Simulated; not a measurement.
The input:

```
crystal:
  lattice:
    - [0.0, 6.79849, 0.0]
    - [5.924752, -3.399245, 0.0]
    - [-1.845688, 3.399245, -5.678708]
  atoms:
    - { symbol: Cl, position: [0.7369, 0.0, 0.0] }
    - { symbol: Cl, position: [0.2631, 0.0, 0.0] }
    - { symbol: Cl, position: [0.30765, 0.1744, 0.5591] }
    - { symbol: Cl, position: [0.69235, 0.8256, 0.4409] }
    - { symbol: Cl, position: [0.17873, 0.55276, 0.1953] }
    - { symbol: Cl, position: [0.82127, 0.44724, 0.8047] }
    - { symbol: Ga, position: [0.34131, 0.91264, 0.23002] }
    - { symbol: Ga, position: [0.65869, 0.08736, 0.76998] }
  symmetry: { tolerance: 0.0003 }
kpoints:
  mp_grid: { grid: [5, 5, 5], shift: [0, 0, 0] }
  band_path:
    path:
      - [0.0, 0.0, 0.0]
      - [0.74950793, -0.37475396, 0.37475396]
      - [0.25049207, -0.62524604, 0.62524604]
      - [0.0, -0.5, 0.5]
      - [0.0, 0.0, 0.0]
      - [0.0, -0.5, 0.0]
      - [0.49718472, -0.74859236, 0.24859236]
      - [0.50281528, -0.25140764, -0.24859236]
      - [0.0, 0.0, -0.5]
      - [0.0, 0.0, 0.0]
      - [0.5, -0.5, 0.0]
    npoints: 7
magnetization:
  spin_polarized: false
scf:
  occupations: { method: gaussian, width: 0.1557 }
  lower_state_search: "off"
  max_iter: 200
hamiltonian:
  pseudopotentials: { kind: paw }
  xc: pbe
basis:
  ecutwfc: 420
  fft_grid_basis: typed
output:
  forces: true
  stress: true
  eigenvalues: true
  bader: true
  populations: true
  elf: true
  write_potential: true
  volumetric_format: npy
  dos:
    e_range: [-12, 8]
    de: 0.05
    projected: { site_lists: { Cl: [Cl], Ga: [Ga] } }
checkpoint:
  read: saved_state
```

Launched with:
```bash
dft run input.yaml --threads 1 --pin off --max-ram 2560MiB --backend cpu --events-out ev --progress --plain --runs-dir out
```

What will the band structure and density of states look like? The path is Γ–C–C2–Y2–Γ–M2–D–D2–A–Γ–L2.

The bands leave a gap. The gap along this path is 4.43 eV, from the valence-band top between A and Γ to the conduction-band bottom at Γ; the smallest direct gap, at Γ, is only slightly larger at 4.44 eV. The top valence band spans 0.2 eV and the lowest conduction band 0.8 eV. The direct gaps are 4.44 eV at Γ, 5.23 eV at C2 and 5.30 eV at D. By projected weight, the top eV of the valence band is Cl 3p almost alone; the bottom eV of the conduction band is Ga 4s (50 %) and Cl 3p (40 %).

The atoms aren't at rest in this cell (largest force 0.9 eV/Å), so the relaxed material can differ.

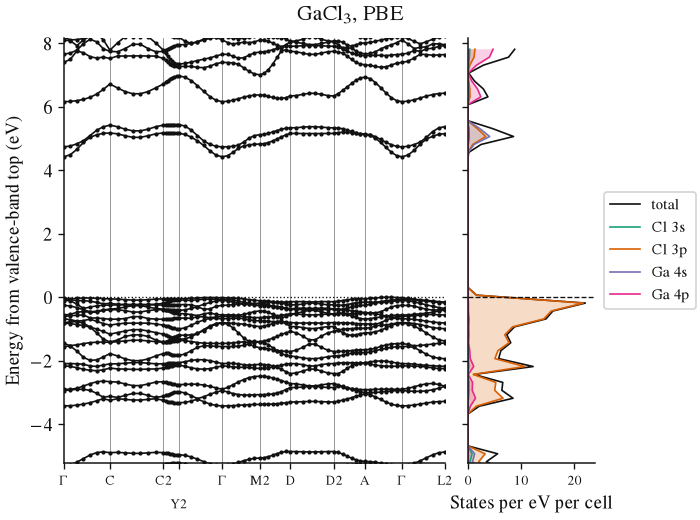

Band structure and density of states. Energies are counted from the top of the valence band. The path runs straight from each named point to the next. The partial curves are projected on Löwdin-orthogonalised atomic shells.

The run behind this (8 atoms in its input) took 3 min of wall time on one thread of Intel Xeon Platinum 8259CL (Skylake/Cascade Lake). The host was shared, and the program was a development build.
